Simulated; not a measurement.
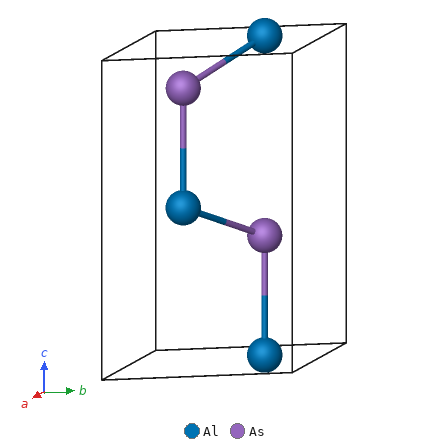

System: AlAs, space group P6_3mc (No. 186). The picture shows the cell.

Input file:
```
crystal:
  lattice:
    - [3.9217598761, 0.0, 0.0]
    - [-1.9608799381, 3.3963436802, 0.0]
    - [0.0, 0.0, 6.452180238]
  atoms:
    - { symbol: Al, position: [0.3333333333, 0.6666666667, 0.0009106701] }
    - { symbol: Al, position: [0.6666666667, 0.3333333333, 0.5009106701] }
    - { symbol: As, position: [0.3333333333, 0.6666666667, 0.3750893299] }
    - { symbol: As, position: [0.6666666667, 0.3333333333, 0.8750893299] }
basis:
  ecutwfc: 420
kpoints:
  mp_grid: { grid: [12, 12, 4] }
hamiltonian:
  xc: lda
scf:
  occupations: { method: fixed }
output:
  forces: true
  stress: true
  eigenvalues: true
  polarization: {}
elastic:
  mode: relaxed_ion
  stencil: two_point
```

Launched with:
```bash
dft run input.yaml --threads 1 --pin off --max-ram 3072MiB --backend cpu --events-out ev --progress --plain --runs-dir out
```

Calculation: proper piezoelectric stress tensor of an insulator from Berry phases at small strains, Voigt columns xx yy zz yz xz xy, Cartesian axes of the cell vectors; plane waves with PAW datasets, Γ-centred k mesh. Level: LDA, no spin polarisation.

- wave cutoff: 420 eV
- k mesh: 12×12×4
- occupations: fixed
- pressure: 3 GPa
- ions: relaxed
- strain amplitude: 0.002

Describe the result: the piezoelectric tensor e in Voigt notation.

The largest component is e33 = 0.146 C/m². Five components exceed 1 % of the largest: e15 = −0.078, e24 = −0.078, e31 = −0.096, e32 = −0.096, e33 = 0.146 C/m².

|  | xx | yy | zz | yz | xz | xy |
| --- | --- | --- | --- | --- | --- | --- |
| x | 0.000 | 0.000 | 0.000 | 0.000 | −0.078 | 0.000 |
| y | 0.000 | 0.000 | 0.000 | −0.078 | 0.000 | 0.000 |
| z | −0.096 | −0.096 | 0.146 | 0.000 | 0.000 | 0.000 |

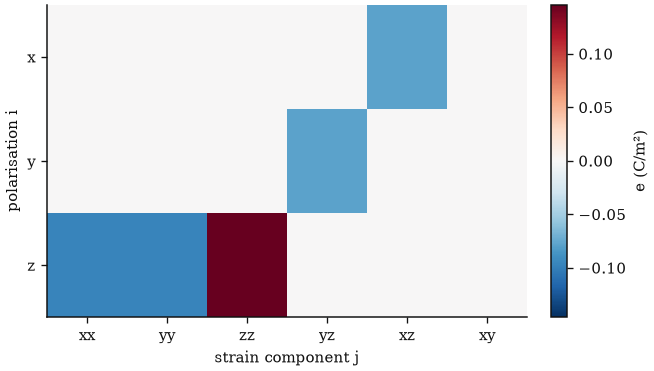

The LDA elastic-constant run behind this (4 atoms in its input) took 11 min on one thread of Arm Neoverse V1, with a peak memory of 0.66 GiB. The host was shared with other jobs. The program was a development build.
